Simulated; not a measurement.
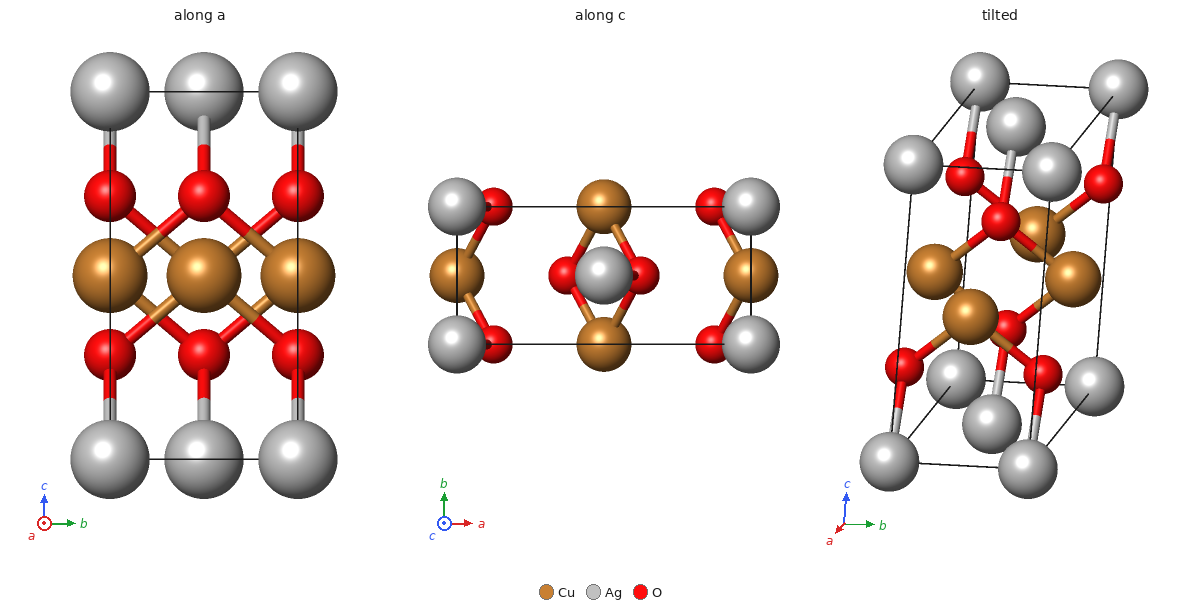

We look at a ball-and-stick model of the crystal along the a axis, along the c axis and slightly off an axis. The edges of the conventional unit cell are marked. Cell: a = 6.571 Å, b = 2.831 Å, c = 6.027 Å, α = 90.00°, β = 113.20°, γ = 90.00°.

Give a description of the structure.

Formula: CuAgO2. The structure has C2/m (No. 12) symmetry and a base-centred monoclinic lattice. Counting shared atoms by their share gives 2 Cu, 2 Ag, 4 O, or 8 atoms. Taking every contact within bonding distance, one finds Cu 4, Ag 2 and O 3. Not all metal-metal contacts are counted.

The structure comes from a structure listed in the Materials Project. Earlier steps of the study may have refined or changed the cell and positions. It was set up as input for a calculation with the program.

The run behind this (4 atoms in its input) lasted 2.8 s of wall time on one thread (processor not recorded). The program was a development build.
